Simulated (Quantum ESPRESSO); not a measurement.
## Run report: Co, projected density-of-states run (part 2 of 2)

Continued. System: Co (Fm-3m, 1 atom in the cell). Method: Kohn-Sham DFT of a periodic cell, PBEsol with rVV10, PseudoDojo 0.4.1 SR PBE standard, spin-polarised (Quantum ESPRESSO 7.5); cutoff 1306.15 eV, 13×13×13 k-mesh, fermi-dirac of 0.025 eV, collinear spins. The structure derives from a Materials Project entry. The geometry was changed: volume scaled by 1.25.

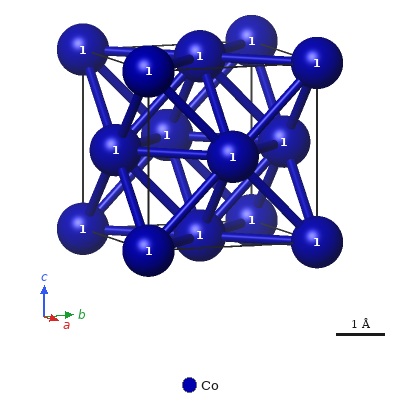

Fig. 1: The structure (ball-and-stick view of the cell 4 times as large as that of the calculation, set on its symmetry axes, seen slightly off an axis; atoms are numbered from 1 in the order of the input).

The program's output, continued:
```
!    total energy              =    -305.38858158 Ry
     estimated scf accuracy    <          3.0E-11 Ry
     smearing contrib. (-TS)   =      -0.00021427 Ry
     internal energy E=F+TS    =    -305.38836732 Ry

     The total energy is F=E-TS. E is the sum of the following terms:
     one-electron contribution =    -148.36901487 Ry
     hartree contribution      =      83.47311672 Ry
     xc contribution           =     -55.22255983 Ry
     ewald contribution        =    -185.26990934 Ry

     total magnetization       =     1.85 Bohr mag/cell
     absolute magnetization    =     2.03 Bohr mag/cell

     convergence has been achieved in  11 iterations

     Forces acting on atoms (cartesian axes, Ry/au):

     atom    1 type  1   force =     0.00000000    0.00000000    0.00000000

     Total force =     0.000000     Total SCF correction =     0.000000

     Computing stress (Cartesian axis) and pressure

          total   stress  (Ry/bohr**3)                   (kbar)     P=     -375.98
  -0.00255584  -0.00000000  -0.00000000         -375.98       -0.00       -0.00
  -0.00000000  -0.00255584  -0.00000000           -0.00     -375.98       -0.00
  -0.00000000  -0.00000000  -0.00255584           -0.00       -0.00     -375.98

=------------------------------------------------------------------------------=
   JOB DONE.
=------------------------------------------------------------------------------=
```

File nscf.out:
```
This program is part of the open-source Quantum ESPRESSO suite
     for quantum simulation of materials; please cite
         "P. Giannozzi et al., J. Phys.:Condens. Matter 21 395502 (2009);
         "P. Giannozzi et al., J. Phys.:Condens. Matter 29 465901 (2017);
         "P. Giannozzi et al., J. Chem. Phys. 152 154105 (2020);
          URL
     in publications or presentations arising from this work. More details at

     IMPORTANT: XC functional enforced from input :
     Exchange-correlation= SLA+PW+PSX+PSC+VV10
                           (   1   4  10   8  26   0   0)
     Any further DFT definition will be discarded
     Please, verify this is what you really want

     Atomic positions and unit cell read from directory:
     ./tmp/pwscf.save/

     Message from routine setup:
     using ibrav=0 with symmetry is DISCOURAGED, use correct ibrav instead
     [opt_tetra]  Optimized tetrahedron method is used.

     Subspace diagonalization in iterative solution of the eigenvalue problem:
     a serial algorithm will be used

     G-vector sticks info
     --------------------
     sticks:   dense  smooth     PW     G-vecs:    dense   smooth      PW
     Sum         673     673    211                11575    11575    2085

     Using Slab Decomposition

     bravais-lattice index     =            0
     lattice parameter (alat)  =       5.0571  a.u.
     unit-cell volume          =      91.4529 (a.u.)^3
     number of atoms/cell      =            1
     number of atomic types    =            1
     number of electrons       =        17.00
     number of Kohn-Sham states=           18
     kinetic-energy cutoff     =      96.0000  Ry
     charge density cutoff     =     384.0000  Ry
     Exchange-correlation= SLA+PW+PSX+PSC+VV10
                           (   1   4  10   8  26   0   0)

     celldm(1)=   5.057131  celldm(2)=   0.000000  celldm(3)=   0.000000
     celldm(4)=   0.000000  celldm(5)=   0.000000  celldm(6)=   0.000000

     crystal axes: (cart. coord. in units of alat)
               a(1) = (   0.000000   0.707107   0.707107 )
               a(2) = (   0.707107   0.000000   0.707107 )
               a(3) = (   0.707107   0.707107   0.000000 )

     reciprocal axes: (cart. coord. in units 2 pi/alat)
               b(1) = ( -0.707107  0.707107  0.707107 )
               b(2) = (  0.707107 -0.707107  0.707107 )
               b(3) = (  0.707107  0.707107 -0.707107 )

     PseudoPot. # 1 for Co read from file:
     Co.upf
     Pseudo is Norm-conserving + core correction, Zval = 17.0
     Generated using ONCVPSP code by D. R. Hamann
     Using radial grid of 1388 points,  6 beta functions with:
                l(1) =   0
                l(2) =   0
                l(3) =   1
                l(4) =   1
                l(5) =   2
                l(6) =   2

     atomic species   valence    mass     pseudopotential
     Co               17.00    58.93320     Co( 1.00)

     Starting magnetic structure
     atomic species   magnetization
     Co              0.118

     48 Sym. Ops., with inversion, found

   Cartesian axes

     site n.     atom                  positions (alat units)
         1        Co     tau(   1) = (   0.0000000   0.0000000   0.0000000  )

     number of k points=   256 (tetrahedron method)

     Number of k-points >= 100: set verbosity='high' to print them.

     Dense  grid:    11575 G-vectors     FFT dimensions: (  32,  32,  32)

     Generating pointlists ...
     new r_m :   0.4125 (alat units)  2.0861 (a.u.) for type    1

     The potential is recalculated from file :
     ./tmp/pwscf.save/charge-density

Carrying out rVV10 run using the following parameters:
Nqs =      20    Nr_points =    1024   r_max =   100.000
b_value =  6.30000    beta =  0.00901
     q_mesh =  0.00010000  0.00030000  0.00058939  0.00100810
               0.00161396  0.00249058  0.00375900  0.00559430
               0.00824984  0.01209221  0.01765183  0.02569619
               0.03733578  0.05417739  0.07854596  0.11380545
               0.16482331  0.23864234  0.34545298  0.50000000

Gradients computed in Reciprocal space

     Starting wfcs are   10 randomized atomic wfcs +    8 random wfcs

     Band Structure Calculation
     Davidson diagonalization with overlap

     ethr =  5.88E-11,  avg # of iterations = 22.4

     End of band structure calculation

     Number of k-points >= 100: set verbosity='high' to print the bands.

     the Fermi energy is    14.5467 ev
     (compare with:    14.5366 eV, computed in scf)

=------------------------------------------------------------------------------=
   JOB DONE.
=------------------------------------------------------------------------------=
```

File projwfc.out:
```
This program is part of the open-source Quantum ESPRESSO suite
     for quantum simulation of materials; please cite
         "P. Giannozzi et al., J. Phys.:Condens. Matter 21 395502 (2009);
         "P. Giannozzi et al., J. Phys.:Condens. Matter 29 465901 (2017);
         "P. Giannozzi et al., J. Chem. Phys. 152 154105 (2020);
          URL
     in publications or presentations arising from this work. More details at

     ./tmp/pwscf.save/

     IMPORTANT: XC functional enforced from input :
     Exchange-correlation= PBESOL-VV10
                           (   0   0   3   4  26   0   0)
     Any further DFT definition will be discarded
     Please, verify this is what you really want

     G-vector sticks info
     --------------------
     sticks:   dense  smooth     PW     G-vecs:    dense   smooth      PW
     Sum         673     673    211                11575    11575    2085

     Using Slab Decomposition

Carrying out rVV10 run using the following parameters:
Nqs =      20    Nr_points =    1024   r_max =   100.000
b_value =  6.30000    beta =  0.00901
     q_mesh =  0.00010000  0.00030000  0.00058939  0.00100810
               0.00161396  0.00249058  0.00375900  0.00559430
               0.00824984  0.01209221  0.01765183  0.02569619
               0.03733578  0.05417739  0.07854596  0.11380545
               0.16482331  0.23864234  0.34545298  0.50000000

Gradients computed in Reciprocal space

     Optimized tetrahedron method (read from file)
     [opt_tetra]  Optimized tetrahedron method is used.

     Calling projwave ....
     Subspace diagonalization in iterative solution of the eigenvalue problem:
     a serial algorithm will be used

  Problem Sizes
  natomwfc =           10
  nbnd     =           18
  nkstot   =          512
  npwx     =         1475
  nkb      =           18

     Atomic states used for projection
     (read from pseudopotential files):

     state #   1: atom   1 (Co ), wfc  1 (l=0 m= 1)
     state #   2: atom   1 (Co ), wfc  2 (l=1 m= 1)
     state #   3: atom   1 (Co ), wfc  2 (l=1 m= 2)
     state #   4: atom   1 (Co ), wfc  2 (l=1 m= 3)
     state #   5: atom   1 (Co ), wfc  3 (l=2 m= 1)
     state #   6: atom   1 (Co ), wfc  3 (l=2 m= 2)
     state #   7: atom   1 (Co ), wfc  3 (l=2 m= 3)
     state #   8: atom   1 (Co ), wfc  3 (l=2 m= 4)
     state #   9: atom   1 (Co ), wfc  3 (l=2 m= 5)
     state #  10: atom   1 (Co ), wfc  4 (l=0 m= 1)

[... projections at each k point ...]
Lowdin Charges:

     Atom #   1: total charge =  16.7563, s =  3.0096, p =  5.9989, d =  7.7478,
                 spin up      =   9.3299, s =  1.4908,
                 spin up      =   9.3299, p =  2.9995, pz=  0.9998, px=  0.9998, py=  0.9998,
                 spin up      =   9.3299, d =  4.8396, dz2=  0.9775, dxz=  0.9616, dyz=  0.9616, dx2-y2=  0.9775, dxy=  0.9616,
                 spin down    =   7.4264, s =  1.5188,
                 spin down    =   7.4264, p =  2.9994, pz=  0.9998, px=  0.9998, py=  0.9998,
                 spin down    =   7.4264, d =  2.9081, dz2=  0.5041, dxz=  0.6333, dyz=  0.6333, dx2-y2=  0.5041, dxy=  0.6333,
                 polarization =   1.9035, s = -0.0281, p =  0.0001, d =  1.9315,
     Spilling Parameter:   0.0143

=------------------------------------------------------------------------------=
   JOB DONE.
=------------------------------------------------------------------------------=
```

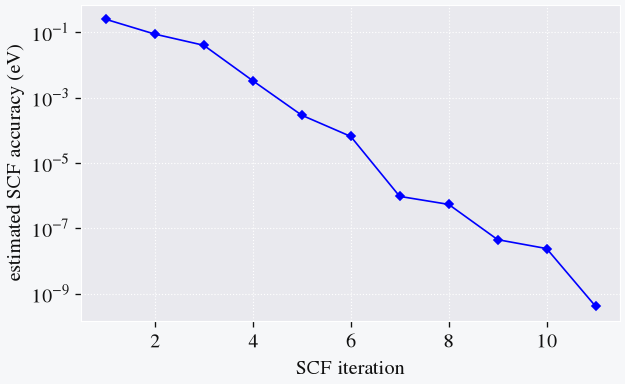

Fig. 2: Convergence of the self-consistent field: estimated SCF accuracy against the iteration. The field takes 11 iterations in all.

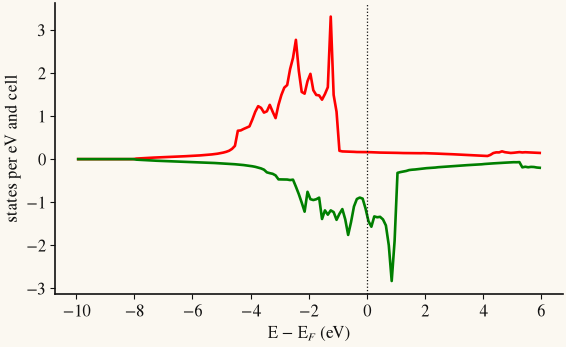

Fig. 3: Density of states from the levels on the mesh of the run, whose fine structure reflects that mesh, with energies from the Fermi level of the run (spin down drawn downwards). At the top of the window the curve may fall because the computed bands end.

This output came from the following input.

Input file:
```
&CONTROL
  calculation = 'scf'
  prefix = 'pwscf'
  outdir = './tmp'
  pseudo_dir = './pseudo'
  tprnfor = .true.
  tstress = .true.
  disk_io = 'low'
/
&SYSTEM
  ibrav = 0
  nat = 1
  ntyp = 1
  ecutwfc = 96
  nbnd = 18
  input_dft = 'sla+pw+psx+psc+vv10'
  occupations = 'smearing'
  smearing = 'fd'
  degauss = 0.00183747
  nspin = 2
  starting_magnetization(1) = 0.1176
/
&ELECTRONS
  conv_thr = 2d-10
  electron_maxstep = 120
  mixing_beta = 0.3
/
ATOMIC_SPECIES
Co    58.9332 Co.upf
CELL_PARAMETERS angstrom
   0.0000000000    1.8923016429    1.8923016429
   1.8923016429    0.0000000000    1.8923016429
   1.8923016429    1.8923016429    0.0000000000
ATOMIC_POSITIONS angstrom
Co     0.0000000000    0.0000000000    0.0000000000
K_POINTS automatic
13 13 13 0 0 0
```

File nscf.in:
```
&CONTROL
  calculation = 'nscf'
  prefix = 'pwscf'
  outdir = './tmp'
  pseudo_dir = './pseudo'
  disk_io = 'low'
/
&SYSTEM
  ibrav = 0
  nat = 1
  ntyp = 1
  ecutwfc = 96
  nbnd = 18
  input_dft = 'sla+pw+psx+psc+vv10'
  occupations = 'tetrahedra_opt'
  nspin = 2
  starting_magnetization(1) = 0.1176
/
&ELECTRONS
  conv_thr = 1d-08
  electron_maxstep = 120
  mixing_beta = 0.3
/
ATOMIC_SPECIES
Co    58.9332 Co.upf
CELL_PARAMETERS angstrom
   0.0000000000    1.8923016429    1.8923016429
   1.8923016429    0.0000000000    1.8923016429
   1.8923016429    1.8923016429    0.0000000000
ATOMIC_POSITIONS angstrom
Co     0.0000000000    0.0000000000    0.0000000000
K_POINTS automatic
20 20 20 0 0 0
```

File projwfc.in:
```
&PROJWFC
  prefix = 'pwscf'
  outdir = './tmp'
  filpdos = 'p'
  Emin = 0
  Emax = 25
  DeltaE = 0.05
/
```

Launch command:
```bash
OMP_NUM_THREADS=1 pw.x -in pw.in > pw.out
OMP_NUM_THREADS=1 pw.x -in nscf.in > nscf.out
OMP_NUM_THREADS=1 projwfc.x -in projwfc.in > projwfc.out
```

Summary:

- outcome: converged
- space group (tolerance 0.01 Å): Fm-3m (225)
- electrons treated: 17
- free energy: −4155.0233 eV
- Fermi energy: 14.537 eV
- gap on the k-point mesh: none (metallic)
- net moment of the cell: 1.85 μB
- integrated absolute moment: 2.03 μB
- pressure: −37.60 GPa
- largest force (length of the vector): under 0.001 eV/Å
- hardware: 1 thread of Intel Xeon (Granite Rapids), 128 GiB of memory available, shared host
- wall time: 83 s
- peak memory: 0.27 GiB

Notes:

Also noted for this run: potentials made for another functional. Points of doubt noted for this run: potentials made for another functional. The cell is under a tension of 38 GPa at this level, so it is not at its volume of zero pressure.
